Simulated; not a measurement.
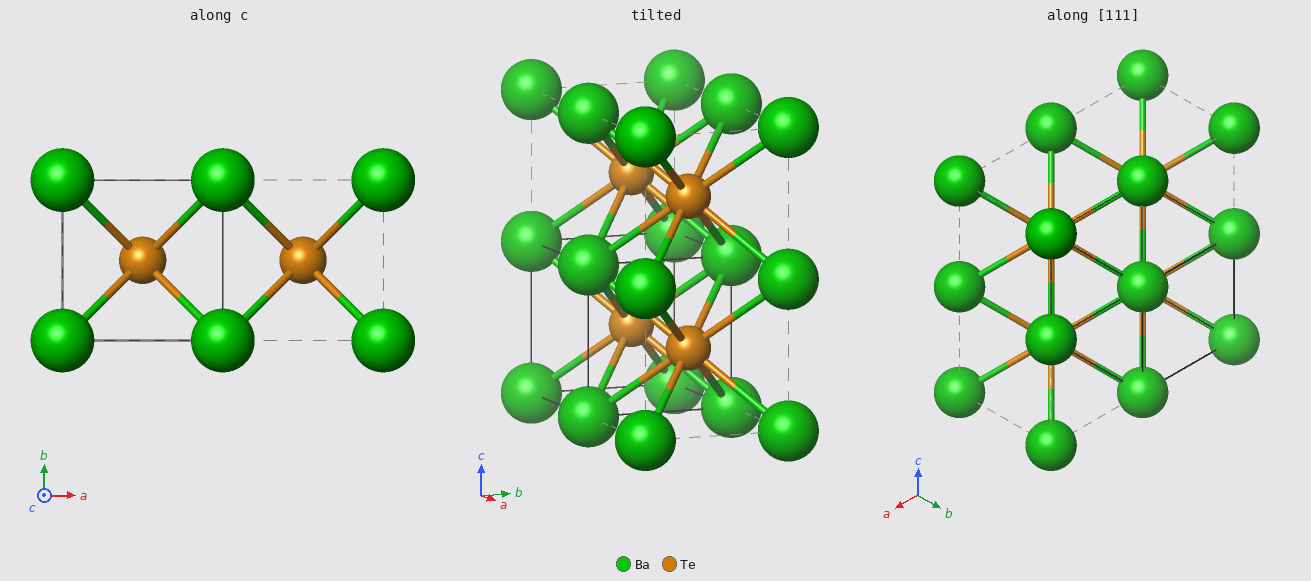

Ball-and-stick drawing of the structure, looking along the c axis, slightly off an axis and along [111]. Shown are 2×1×2 repeats of the conventional unit cell, one of them outlined in solid lines. Cell: a = 3.921 Å, b = 3.921 Å, c = 3.921 Å, α = 90.00°, β = 90.00°, γ = 90.00°.

- The formula is BaTe.
- It belongs to space group Pm-3m (No. 221) and has a primitive cubic lattice.
- This arrangement goes by the name caesium chloride (CsCl, B2) type.
- Counting shared atoms by their share gives 1 Ba, 1 Te, or 2 atoms.
- Around each Ba lie eight Te in a cubic arrangement at about 3.4 Å. The Te atoms are each bonded to eight Ba in a cubic arrangement at about 3.4 Å.
- The bonds build a three-dimensional framework.

The starting point was a structure listed in the Materials Project. The cell was then strained or its atoms displaced on purpose. The program was used for an electronic-structure calculation on it.

At this level of theory the cell isn't at rest (compressed, at 13 GPa), so its distances can differ from those at equilibrium, the more so the softer the solid.

The r2SCAN single point behind this (2 atoms in its input) took 8.2 s of wall time on one thread (processor not recorded). Launch command: `dft run input.yaml --threads 1 --pin off --max-ram 1228MiB --backend cpu --events-out ev --progress --plain --runs-dir out`. The program was a development build.
